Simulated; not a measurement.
**SiC8 (slab): density, localisation and related maps**

Input file:

```
crystal:
  lattice:
    - [4.9313048819, 0.0, 0.0]
    - [-2.4656524409, 4.2706353015, 0.0]
    - [0.0, 0.0, 17.4000331942]
  atoms:
    - { symbol: C, position: [0.3333333333, 0.1666666667, 0.2298865266] }
    - { symbol: C, position: [0.3333333333, 0.6666666667, 0.2298865266] }
    - { symbol: C, position: [0.8333333333, 0.1666666667, 0.2298865266] }
    - { symbol: C, position: [0.8333333333, 0.6666666667, 0.2298865266] }
    - { symbol: C, position: [0.1666666667, 0.3333333333, 0.2298846189] }
    - { symbol: C, position: [0.1666666667, 0.8333333333, 0.2298846189] }
    - { symbol: C, position: [0.6666666667, 0.3333333333, 0.2298846189] }
    - { symbol: C, position: [0.6666666667, 0.8333333333, 0.2298846189] }
    - { symbol: Si, position: [0.5, 0.25, 0.4252884527], spin: 2.0 }
basis:
  ecutwfc: 420
kpoints:
  mp_grid: { grid: [6, 6, 1] }
hamiltonian:
  xc: pbe
  pseudopotentials: { kind: paw, paw: { folder: soft_1 } }
  dispersion: d3bj
scf:
  occupations: { method: gaussian, width: 0.1 }
output:
  forces: true
  eigenvalues: true
  populations: true
  write_density: true
  write_potential: true
  elf: true
  volumetric_format: npy
magnetization:
  spin_polarized: true
efield:
  axis: 3
  dipole_correction: true
  ramp_width: 0.04
```

Launched as:

```sh
dft run input.yaml --threads 1 --pin off --max-ram 3072MiB --backend cpu --events-out ev --progress --plain --runs-dir out
```

PAW files of the earlier set (soft_1); spin-polarised.

All numbers below come from an electronic-structure code, DFT PBE+D3(BJ), scalar-relativistic, plane waves, PAW.

Core electrons are frozen (PAW), and the valence fields are smoothed inside the atomic spheres.

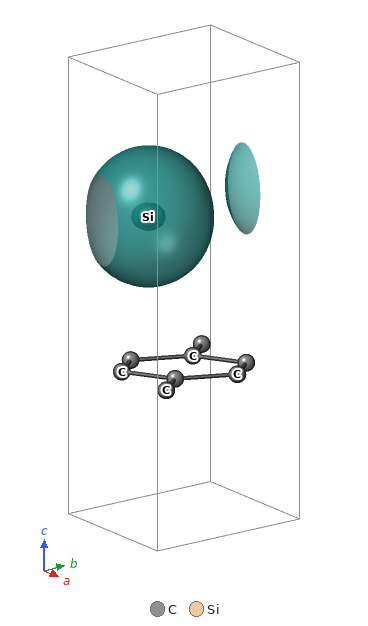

Figure 1. Isosurface of the magnetisation density (up minus down) at +0.05 e/Å³ (teal), seen slightly off an axis. Sticks mark near contacts.

**Describe the spin distribution.**

The largest spin moments sit on Si: +1.2 μB in one cell of 9 atoms: a single local moment. The cell of the calculation (9 atoms) carries 2.0 μB of net spin moment.

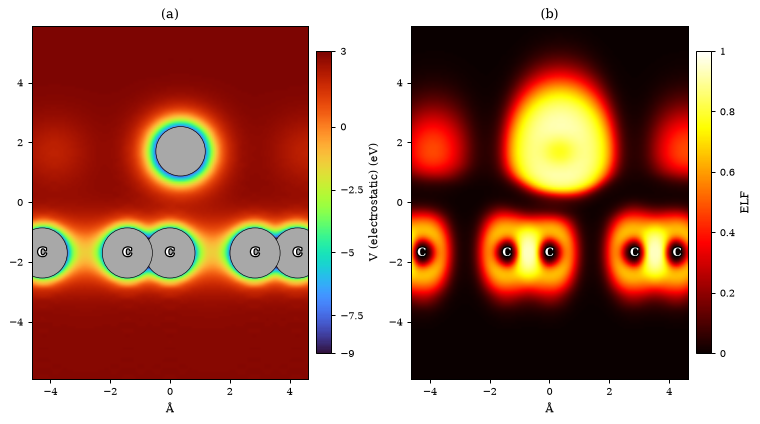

Figure 2. (a) electrostatic potential (local pseudopotential plus Hartree) felt by an electron; (b) ELF on the (110) plane of the calculation cell, a cut from vacuum to vacuum. Grey discs cover the atomic cores in the potential map.

**Read the bonding off the picture.**

The section cuts through C sites. Atoms just off the plane (Si, 0.6 Å away) can leave unmarked features too. C–C (1.42 Å): the ELF peaks at about 0.95 between the atoms. Outside the cores the potential energy rises away from the atoms and is highest in the vacuum; its zero is arbitrary.

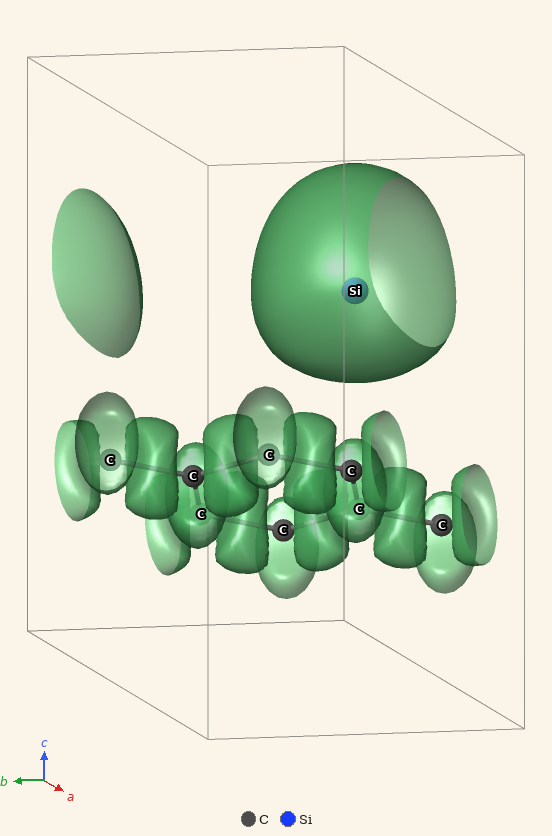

Figure 3. Isosurface of the ELF at 0.7 (green), seen at an oblique angle. Only the valence region is drawn (cores and ρ < 0.01 e/Å³ removed). Sticks mark near contacts.

**What do the ELF domains correspond to?**

The surface consists of twelve regions between bonded C–C atoms and one lobe on Si, pointing away from the bonds (non-bonding electrons), counted in one cell of 9 atoms. Counts are for one cell; the picture repeats the cell along the surface. Profiles from the grid: Si–C (3.47 Å): the ELF peaks at about 0.90 in the valence shell of Si, 1.0 Å from its nucleus, and drops to about 0.10 between the two atoms.

**Does the calculation make it a metal, or give it a gap?**

It is metallic or semimetallic at this level of theory: no gap opens.

Time and hardware: the PBE+D3(BJ) single point behind this (9 atoms in its input) needed 49 s on one thread of Arm Neoverse V1, with a peak memory of 0.59 GiB. The host was shared, so the time is rough. The program was a development build.
